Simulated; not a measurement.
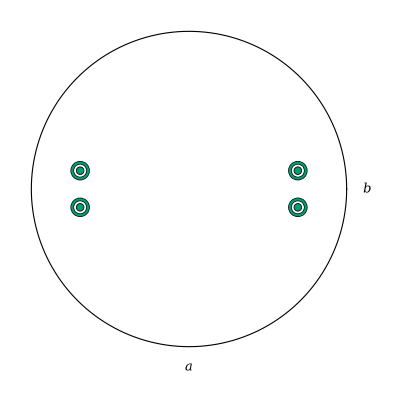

Stereographic projection: filled dots lie in the upper hemisphere, open rings in the lower. The c axis points at the viewer. The poles are all faces of one general form. Computed from the symmetry operations of a computed or model structure of composition BaH2.

Name the crystal class.

mmm (D2h), order 8, orthorhombic system: three twofold axes, three mirror planes, an inversion centre.

Can such a crystal be piezoelectric, pyroelectric or chiral?

It is centrosymmetric, so neither piezoelectric nor pyroelectric; it is not chiral.

The calculation behind this (12 atoms in its input) took 2.1 min on 2 threads of Arm Neoverse N1, with a peak memory of 0.62 GiB. The host was shared with other jobs. The program was a development build.
